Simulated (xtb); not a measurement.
System: P₂Ru, space group Pnnm (No. 58).

Input of the run:
```
P2Ru
1.0
    5.1169000000      0.0000000000      0.0000000000
    0.0000000000      5.8915000000      0.0000000000
    0.0000000000      0.0000000000      2.8709000000
Ru P
2 4
Direct
    0.5000000000      0.5000000000      0.5000000000
    0.0000000000      0.0000000000      0.0000000000
    0.3383000000      0.8727000000      0.5000000000
    0.6617000000      0.1273000000      0.5000000000
    0.8383000000      0.6273000000      0.0000000000
    0.1617000000      0.3727000000      0.0000000000
```

Command:
```bash
xtb POSCAR --gfnff --grad
# again on the cell scaled to each volume, in the same folder, so with the first run's topology
```

Method: interatomic potential or force field; energies at scaled volumes of the given cell, shape and fractions fixed, counted from the fit's minimum, third-order Birch-Murnaghan fit (xtb 6.7.1).

- method: GFN-FF
- potentials: GFN FF

What does the calculation give for the energy against volume? The volume takes the values 13.56, 13.85, 14.14, 14.42, 14.71, 15.00, 15.29 Å³/atom.

A third-order Birch–Murnaghan fit gives V0 = 14.11 Å³/atom, B0 = 144 GPa and B′ = 3.1. The energy is 10.35 meV/atom at volume 13.56 Å³/atom and 39.46 meV/atom at 15.29 Å³/atom; the lowest computed point is at volume 14.14 Å³/atom (0.01 meV/atom).

```
volume (Å³/atom)  energy (meV/atom)
           13.56              10.35
           13.85               2.27
           14.14               0.01
           14.42               3.05
           14.71              10.80
           15.00              23.03
           15.29              39.46
```

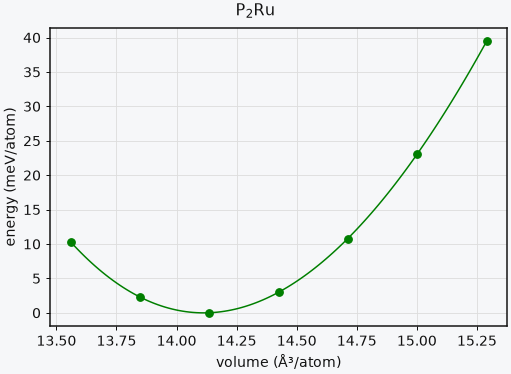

Caveats: periodic GFN-FF energy per atom depends on the supercell; shape and atomic fractions are frozen while scaling, which makes layered, chain and framework solids too stiff.

The xtb run behind this needed 0.65 s on one thread of AMD EPYC 7R43 (Zen 3). The host was shared with other jobs, which can slow a run.
